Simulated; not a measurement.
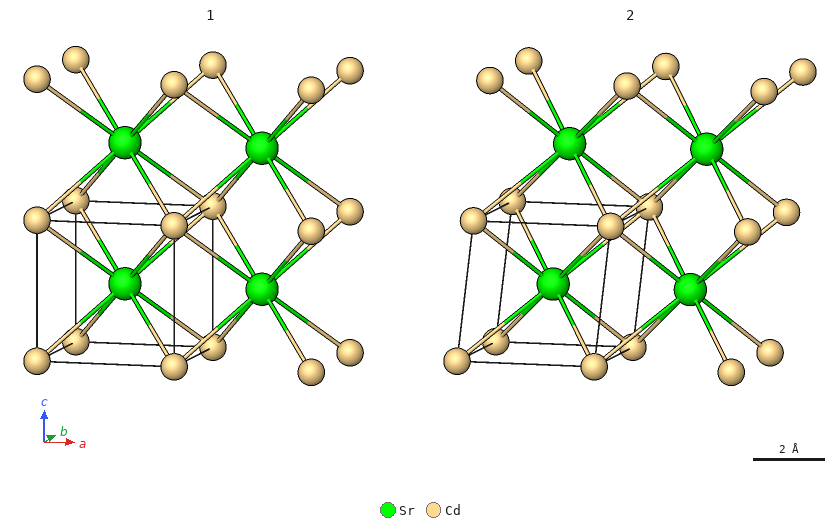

Two geometries of solid SrCd (set up in Pm-3m): one is the relaxed structure, the other was perturbed away from it. A ball-and-stick model of the cell of the calculation, repeated 2 × 1 × 2 with one cell outlined, seen slightly off an axis.

Theory: DFT r2SCAN, scalar-relativistic, plane waves, PAW. (plane-wave cutoff 500 eV; k-point mesh 14 × 14 × 14; occupations gaussian; smearing width 0.1 eV; no spin polarisation)

### Which one is perturbed?

Structure 2 is the perturbed one. Shear of c along a, +12.0 %, is applied. Symmetry leaves the atoms no freedom, so this is a single point. Near-neighbour distances before and after: Cd–Sr 3.502 → 3.368 to 3.648 Å. The space group (tolerance 0.01 Å) goes from Pm-3m (No. 221) to P2/m (No. 10). Energy change: +31.7 meV per atom. The pressure goes from −0.1 to 0.3 GPa. The principal stresses (compression positive) are 2.7 GPa along [1 0 −1], 0.6 GPa along b, −2.5 GPa along [1 0 1]. All forces vanish by symmetry.

Timing: of two of the runs behind this (r2SCAN single point; inputs of 2 atoms), the shorter took 18 s of wall time and the longer 2.4 min, on one thread of Arm Neoverse V1. The hosts were shared with other jobs. The program was a development build.
